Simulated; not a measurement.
## Two runs on Ta2N

System: Ta2N (3 atoms in the cell).
Method of the first run: DFT PBE, scalar-relativistic, plane waves, PAW, no spin polarisation.

The structure derives from a Materials Project entry. Text and figures count atoms from 1; the logs count them from 0 in places.

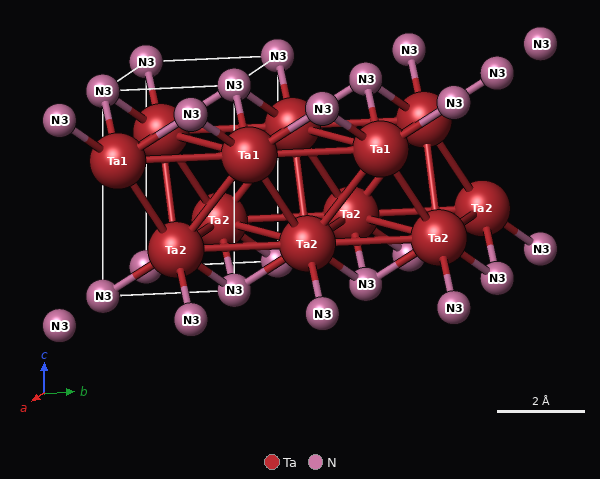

Fig. 1: The structure (ball-and-stick view of the cell of the calculation, repeated 2 × 3 × 1, seen slightly off an axis; atoms are numbered from 1 in the order of the input). An atom can appear more than once, as a periodic image.

### Input, the first run
```yaml
crystal:
  lattice:
    - [3.1011400556, 0.0, 0.0]
    - [-1.5505700278, 2.6856660688, 0.0]
    - [0.0, 0.0, 4.8818900623]
  atoms:
    - { symbol: Ta, position: [0.6666666667, 0.3333333333, 0.7449050322] }
    - { symbol: Ta, position: [0.3333333333, 0.6666666667, 0.2550949678] }
    - { symbol: "N", position: [0.0, 0.0, 0.0] }
basis:
  ecutwfc: 420
kpoints:
  mp_grid: { grid: [18, 18, 10] }
hamiltonian:
  xc: pbe
scf:
  occupations: { method: gaussian, width: 0.15 }
output:
  forces: true
  stress: true
  eigenvalues: true
```

Command:
```bash
dft run input.yaml --threads 2 --pin off --max-ram 5120MiB --backend cpu --events-out ev --progress --plain --runs-dir out
```

Hardware: 2 threads of Intel Xeon @ 2.90GHz (Ice Lake), 192 GiB of memory available, shared host.

### Output, shortened to warnings, some set-up lines, iterations and results (the first run)
```
Basis set: ecut = 420 eV, 773 PW (Γ), exchange–correlation on 48×48×72 points (8 copies of the dense FFT grid, shifted against one another)
Symmetry: 12 space group operations
k-points: 330 of 3240
Initial density: superposition of atomic densities (neutral atoms: chi_scale 0, normalization atom), corrected by the library's trained network
[...]
SCF iter   1: F=—  HF=-20250.923353 eV  |F-HF|=—  |Δ(HF+E_count)|=         —  Δρ=5.18e-3  dr2=1.15e-2  ethr=1.77e-3  ⟨swp⟩=5.0  Hψ=29093  notcnv=0
SCF iter   2: F=—  HF=-20250.921937 eV  |F-HF|=—  |Δ(HF+E_count)|=   1.42e-3  Δρ=3.22e-3  dr2=4.64e-3  ethr=3.72e-5  ⟨swp⟩=1.0  Hψ=9241  notcnv=0
SCF iter   3: F=—  HF=-20250.921257 eV  |F-HF|=—  |Δ(HF+E_count)|=   6.80e-4  Δρ=7.85e-4  dr2=4.41e-4  ethr=1.50e-5  ⟨swp⟩=2.0  Hψ=7709  notcnv=0
SCF iter   4: F=—  HF=-20250.921169 eV  |F-HF|=—  |Δ(HF+E_count)|=   8.81e-5  Δρ=2.63e-4  dr2=2.25e-5  ethr=1.42e-6  ⟨swp⟩=2.0  Hψ=8812  notcnv=0
SCF iter   5: F=—  HF=-20250.921173 eV  |F-HF|=—  |Δ(HF+E_count)|=   4.00e-6  Δρ=4.86e-5  dr2=1.19e-6  ethr=7.26e-8  ⟨swp⟩=2.0  Hψ=8781  notcnv=0
SCF iter   6: F=-20250.921173 eV  HF=-20250.921173 eV  |F-HF|=1.62e-8  |Δ(HF+E_count)|=   1.18e-7  Δρ=1.28e-5  dr2=5.81e-8  ethr=3.23e-10  ⟨swp⟩=4.1  Hψ=27709  notcnv=0
SCF 1 converged in 6 iterations: F = -20250.921173 eV  dr2 = 5.81e-8
SCF converged after 6 iterations
Free energy (F): -20250.921173 eV
Harris-Foulkes:  -20250.921173 eV  (|F-HF|=1.62e-8)
Internal energy: -20250.907151 eV  (E = F + TS)
E sigma→0 (E₀):  -20250.914162 eV
Entropy (-TS):   -0.014022 eV (-4.674 meV/atom)
Fermi energy:    19.696592 eV
--- Per-component energies (eV) ---
  E_band       = -177.068505
  E_kinetic    = 864.440185
  E_local      = -1242.108802  (includes V_loc(G=0)·N_el)
  E_nonlocal   = 73.540972
  E_hartree    = 429.253554
  E_xc         = -498.159299
  E_vxc        = -486.076260  (∫ρ·V_xc dr)
  E_paw        = -16920.601618  (= ΣΔE_a)
  E_vpaw       = -245.371700  (= ΣTr[D̂ρ^β])
  E_aug_tail   = 0.000391  (compensation charges beyond the density's cutoff)
  E_ewald      = -2957.272533
  E_smearing   = -0.014022  (= −TS)
  E_closure    = 0.000000  (closes the sum)
  Σ components = -20250.921173   (vs F -20250.921173, Δ=0.00e0)
--- Forces (eV/Å), atoms counted from 1 ---
  atom   1  Ta    -0.00000000    -0.00000000     0.00767814
  atom   2  Ta     0.00000000     0.00000000    -0.00767814
  atom   3  N      0.00000000    -0.00000000     0.00000000
  max |Σ_I F_I| component: 3.70e-17 eV/Å
--- Stress (GPa, compression-positive) ---
       -0.008920      -0.000000       0.000000
        0.000000      -0.008920      -0.000000
       -0.000000      -0.000000       0.041511
  P = ⅓ Tr σ = 0.0079 GPa (0.079 kbar)
```

The input of the second run differs as follows (lines with − go, lines with + come):
```diff
-  ecutwfc: 420
+  xc_grid: 2
-  xc: pbe
+  xc: revpbe
```

What does this change do to the results?

The total energies belong to different methods, so their difference says nothing on which is more stable or more accurate. The pressure goes from 0.01 to 2.82 GPa. The largest force goes from 0.008 to 0.070 eV/Å. The functional changes from PBE to revPBE. The number of SCF iterations is the same. On the same kind of shared host the second run took about 1.6 times as long.

### Output, shortened to warnings, some set-up lines, iterations and results (the second run)
```
Basis set: ecut = 420 eV, 773 PW (Γ), exchange–correlation on 48×48×72 points (8 copies of the dense FFT grid, shifted against one another)
Symmetry: 12 space group operations
k-points: 330 of 3240
Initial density: superposition of atomic densities (neutral atoms: chi_scale 0, normalization atom), corrected by the library's trained network
[...]
SCF iter   1: F=—  HF=-20269.792858 eV  |F-HF|=—  |Δ(HF+E_count)|=         —  Δρ=5.11e-3  dr2=9.83e-3  ethr=1.77e-3  ⟨swp⟩=5.0  Hψ=29188  notcnv=0
SCF iter   2: F=—  HF=-20269.791895 eV  |F-HF|=—  |Δ(HF+E_count)|=   9.63e-4  Δρ=3.21e-3  dr2=4.34e-3  ethr=3.17e-5  ⟨swp⟩=1.0  Hψ=9242  notcnv=0
SCF iter   3: F=—  HF=-20269.791283 eV  |F-HF|=—  |Δ(HF+E_count)|=   6.12e-4  Δρ=4.01e-4  dr2=7.63e-5  ethr=1.40e-5  ⟨swp⟩=2.4  Hψ=9103  notcnv=0
SCF iter   4: F=—  HF=-20269.791281 eV  |F-HF|=—  |Δ(HF+E_count)|=   1.23e-6  Δρ=1.32e-4  dr2=6.27e-6  ethr=2.46e-7  ⟨swp⟩=2.5  Hψ=10654  notcnv=0
SCF iter   5: F=—  HF=-20269.791280 eV  |F-HF|=—  |Δ(HF+E_count)|=   8.97e-7  Δρ=4.97e-5  dr2=1.16e-6  ethr=2.02e-8  ⟨swp⟩=2.0  Hψ=9023  notcnv=0
SCF iter   6: F=-20269.791280 eV  HF=-20269.791280 eV  |F-HF|=1.48e-8  |Δ(HF+E_count)|=   1.60e-7  Δρ=1.48e-5  dr2=6.94e-8  ethr=3.23e-10  ⟨swp⟩=3.9  Hψ=26178  notcnv=0
SCF 1 converged in 6 iterations: F = -20269.791280 eV  dr2 = 6.94e-8
SCF converged after 6 iterations
Free energy (F): -20269.791280 eV
Harris-Foulkes:  -20269.791280 eV  (|F-HF|=1.48e-8)
Internal energy: -20269.777284 eV  (E = F + TS)
E sigma→0 (E₀):  -20269.784282 eV
Entropy (-TS):   -0.013997 eV (-4.666 meV/atom)
Fermi energy:    19.778022 eV
--- Per-component energies (eV) ---
  E_band       = -175.353158
  E_kinetic    = 864.745318
  E_local      = -1240.466866  (includes V_loc(G=0)·N_el)
  E_nonlocal   = 71.731468
  E_hartree    = 429.236494
  E_xc         = -498.787873
  E_vxc        = -486.079492  (∫ρ·V_xc dr)
  E_paw        = -16938.911289  (= ΣΔE_a)
  E_vpaw       = -243.756419  (= ΣTr[D̂ρ^β])
  E_aug_tail   = 0.000391  (compensation charges beyond the density's cutoff)
  E_ewald      = -2957.272533
  E_core_change = -0.052392  (= ΣΔE_core)
  E_smearing   = -0.013997  (= −TS)
  E_closure    = -0.000000  (closes the sum)
  Σ components = -20269.791280   (vs F -20269.791280, Δ=0.00e0)
--- Forces (eV/Å), atoms counted from 1 ---
  atom   1  Ta    -0.00000000    -0.00000000    -0.07033859
  atom   2  Ta     0.00000000     0.00000000     0.07033859
  atom   3  N      0.00000000     0.00000000     0.00000000
  max |Σ_I F_I| component: 6.84e-30 eV/Å
--- Stress (GPa, compression-positive) ---
        2.759420       0.000000      -0.000000
        0.000000       2.759420      -0.000000
       -0.000000      -0.000000       2.938291
  P = ⅓ Tr σ = 2.8190 GPa (28.190 kbar)
```

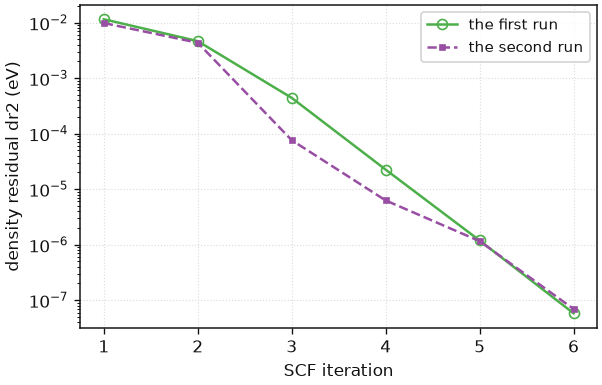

Fig. 2: Convergence of the two runs: density residual dr2 against the SCF iteration. The first run takes 6 iterations in all, and the second run takes 6.

### The two runs side by side

```tsv
quantity	the first run	the second run
outcome	converged	converged
free energy per atom (eV)	−6750.3071	−6756.5971
energy per atom, smearing taken to zero (eV)	−6750.3047	−6756.5948
gap on the mesh (eV)	0.00	0.00
pressure (GPa)	0.01	2.82
largest force (eV/Å)	0.008	0.070
SCF iterations	6	6
irreducible k-points	330	330
plane waves at Γ	773	773
wall time (shared host)	5.9 s	9.4 s
```

For both runs: Spin–orbit coupling is left out, which matters for Ta. The cell holds an odd number of electrons but the run has no spin polarisation.
